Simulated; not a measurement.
## Electronic structure of LiTaF$_{6}$ in real space

```
CELL_PARAMETERS angstrom
5.63407 -3.25283 4.60309
0.00000 6.50567 4.60309
-5.63407 -3.25283 4.60309
ATOMIC_POSITIONS crystal
Li 0.00000 0.00000 0.50000
Li 0.50000 0.00000 0.00000
Li 0.00000 0.50000 0.00000
Li 0.50000 0.50000 0.50000
Ta 0.00000 0.00000 0.00000
Ta 0.50000 0.00000 0.50000
Ta 0.00000 0.50000 0.50000
Ta 0.50000 0.50000 0.00000
F 0.25897 0.99997 0.50009
F 0.75897 0.99997 0.00009
F 0.25897 0.49997 0.00009
F 0.75897 0.49997 0.50009
F 0.99997 0.00009 0.75897
F 0.49997 0.00009 0.25897
F 0.99997 0.50009 0.25897
F 0.49997 0.50009 0.75897
F 0.00009 0.25897 0.49997
F 0.50009 0.25897 0.99997
F 0.00009 0.75897 0.99997
F 0.50009 0.75897 0.49997
F 0.24103 0.00003 0.99991
F 0.74103 0.00003 0.49991
F 0.24103 0.50003 0.49991
F 0.74103 0.50003 0.99991
F 0.00003 0.99991 0.24103
F 0.50003 0.99991 0.74103
F 0.00003 0.49991 0.74103
F 0.50003 0.49991 0.24103
F 0.99991 0.24103 0.00003
F 0.49991 0.24103 0.50003
F 0.99991 0.74103 0.50003
F 0.49991 0.74103 0.00003
```

Space group Fm-3m; a cell that goes back to a database of computed crystals (as listed there, or changed since), not necessarily the ambient phase.

Theory: DFT PBE, scalar-relativistic, plane waves, PAW.

In a PAW calculation such maps are meaningful between the atoms, not at the nuclei.

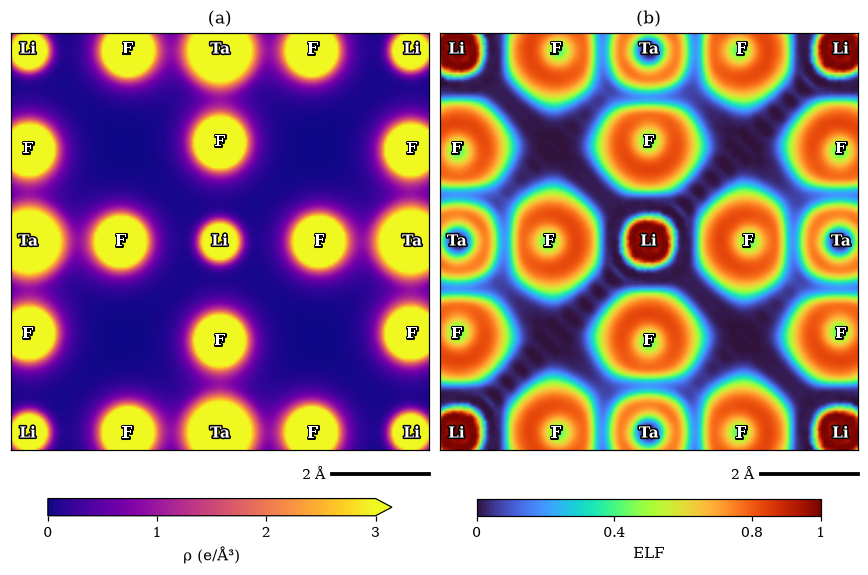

Figure 1. (a) valence pseudo-density; (b) ELF on the (010) plane of the conventional cell.

**What does the map show?**

Atoms in the plane: Li, Ta and F. Ta–F (1.92 Å): ρ is about 0.99 e/Å³ halfway; the ELF peaks at about 0.80 in the valence shell of F, 0.6 Å from its nucleus, and drops to about 0.20 between the two atoms (no localised pair shows between them). Li–F (2.06 Å): ρ is about 0.21 e/Å³ halfway; the ELF peaks at about 0.85 in the valence shell of F, 0.6 Å from its nucleus, and is about 0.35 at the midpoint: an ionic contact with no shared pair. Between the atoms the lowest density in this plane is 0.008 e/Å³. The features right at Li and Ta lie inside the PAW spheres, where the map follows smoothed inner orbitals and isn't to be read closely.

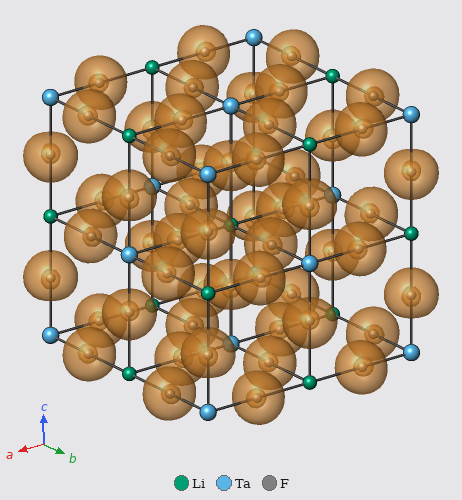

Figure 2. Isosurface of the electron localisation function at 0.7 (orange), seen at an oblique angle. Only the valence region is drawn (cores and ρ < 0.01 e/Å³ removed). Sticks mark near contacts.

**Where are the electrons localised?**

At this value the surface marks out 24 regions wrapped around F (the valence shell of each), counted in one cell of 32 atoms. Any copies at cell faces, edges or corners count once.

**Metal or insulator at this level of theory?**

It is gapped, with a Kohn–Sham gap of 6.3 eV at the computed k-points (the band edges may lie off the mesh, which would make the gap smaller).

The PBE cell relaxation behind this (8 atoms in its input) took 60 s of wall time on 4 threads of Arm Neoverse V2, with a peak memory of 0.54 GiB. Launch command: `dft run input.yaml --threads 4 --pin off --max-ram 9216MiB --backend cpu --events-out ev --progress --plain --runs-dir out`. The host was shared, and the program was a development build.
